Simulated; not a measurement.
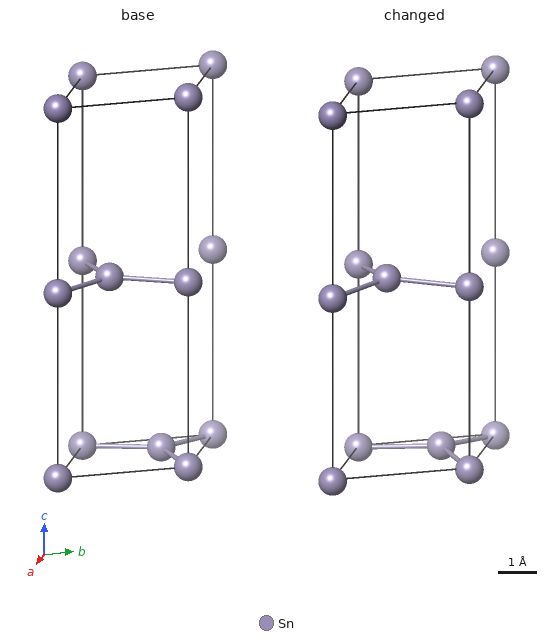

Left: a symmetric starting cell of Sn (made from another compound by putting Sn in place of C). Right: the same structure after one change, at the same scale. The picture is a ball-and-stick view of the cell of the calculation, seen slightly off an axis.

Method: DFT PBE, scalar-relativistic, plane waves, PAW. (plane-wave cutoff 420 eV; k-point mesh 12 × 12 × 4; occupations gaussian; smearing width 0.1 eV; no spin polarisation)

> What distinguishes the right structure from the left one?

The cell is strained by −1.0 % along c and +5.0 % across it (volume +9.0 %) and atoms are displaced by 0.04 Å relative to the cell. No relaxation follows. The starting cell wasn't computed here and needn't be at equilibrium, so the pressure needn't be due to the change alone.

> And its effect?

The pressure is 52.2 GPa (not all of it need come from the change, since the unchanged cell can be under pressure at this level too). The principal stresses (compression positive) are 0.2 GPa along c and 78.2 GPa across it. The largest forces, 1.4 eV/Å, act on 4 Sn atoms of the calculation's cell. The forces point along the displacements, not back (cosine 1.00). Some distances before and after: Sn–Sn 2.136 → 2.245 Å. The space group stays P6_3mc (No. 186).

Time and hardware: the PBE single point behind this (4 atoms in its input) took 17 s (wall time) on one thread (processor not recorded). The program was a development build.
